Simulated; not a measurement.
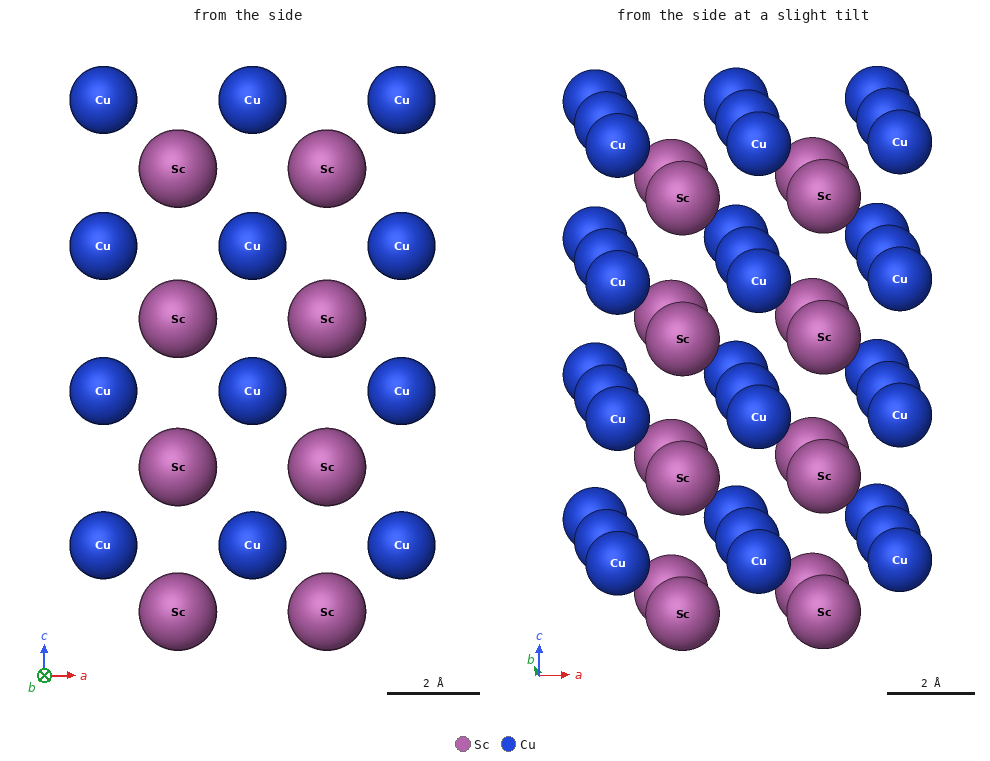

A spheres-only picture of a periodic slab, seen from the side and from the side at a slight tilt. The surface normal points up in side views; the vacuum is left out. 2×2 cells are drawn in the plane, with atoms at the edges repeated.

The cell holds 4 Sc, 4 Cu. The slab was cut from bulk ScCu (Pm-3m).

> Name the terminations.

The top face ends in Cu, the bottom face in Sc. The faces differ, so the slab can carry a dipole.

> How thick is it?

About 11 Å from the lowest to the highest atom.

> Count the planes and say what each contains, starting at the top.

Eight planes: Cu / Sc / Cu / Sc / Cu / Sc / Cu / Sc.

> Along which plane was the crystal cut?

(1 0 0).

Method used: DFT PBE, scalar-relativistic, plane waves, PAW. It ran with 420 eV cutoff, an 11×11×1 mesh of k-points, Gaussian smearing of 0.1 eV, no spin polarisation.

> State the work functions.

4.22 eV at the top and 3.38 eV at the bottom.

The initial geometry was a structure as deposited in the Crystallography Open Database, from which, or from its relaxed cell, a slab was cut. The atoms were relaxed in a fixed cell with DFT PBE, scalar-relativistic, plane waves, PAW.

Run time: the PBE relaxation behind this (8 atoms in its input) took 8.4 min of wall time on one thread (processor not recorded). The program was a development build.
